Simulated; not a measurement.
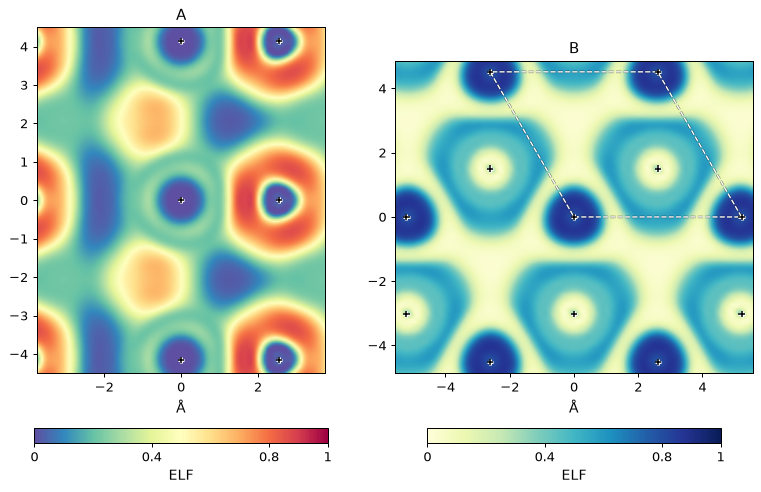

The electron localisation function of 2 systems, each on a plane through atoms (crosses mark nuclei in the plane).

Theory: DFT, PBEsol, plane waves, PAW.

System 1: LuBi, the (001) plane of the conventional cell. Space group P6₃/mmc; started from the wurtzite prototype, which need not be the ambient phase.

System 2: InP, the (11̄0) plane of the conventional cell. Space group P6₃mc; a cell that goes back to a database of computed crystals (as listed there, or changed since), not necessarily the ambient phase; started from the database structure prototype, which need not be the ambient phase.

```xyz
4
Lattice="4.1499 0.0000 0.0000 -2.0749 3.5939 0.0000 0.0000 0.0000 6.8067" Properties=species:S:1:pos:R:3 pbc="T T T"
In    2.0749    1.1979    3.4045
In    0.0000    2.3959    0.0012
P     2.0749    1.1979    5.9547
P     0.0000    2.3959    2.5514
```

Question: Match each panel to its system.

Answer: Panel A is system 2, InP: the plane holds In and P. In–P (2.55 Å): the ELF peaks at about 0.90 in the valence shell of P, 0.7 Å from its nucleus, and is about 0.55 at the midpoint. Panel B is system 1, LuBi: the plane holds Lu and Bi. Lu–Bi (3.01 Å): the ELF peaks at about 0.55 in the valence shell of Bi, 1.4 Å from its nucleus, and is about 0.50 at the midpoint.

Of two timed runs behind this (PBEsol relaxation; inputs of 4 atoms), the shorter needed 9.9 s of wall time and the longer 2.5 min, on 2 threads of Arm Neoverse V1 or Intel Xeon Platinum 8175M (Skylake/Cascade Lake). Launch command: `dft run input.yaml --threads 2 --pin off --max-ram 2211MiB --backend cpu --events-out ev --progress --plain --runs-dir out`. The hosts were shared with other jobs. The program was a development build.
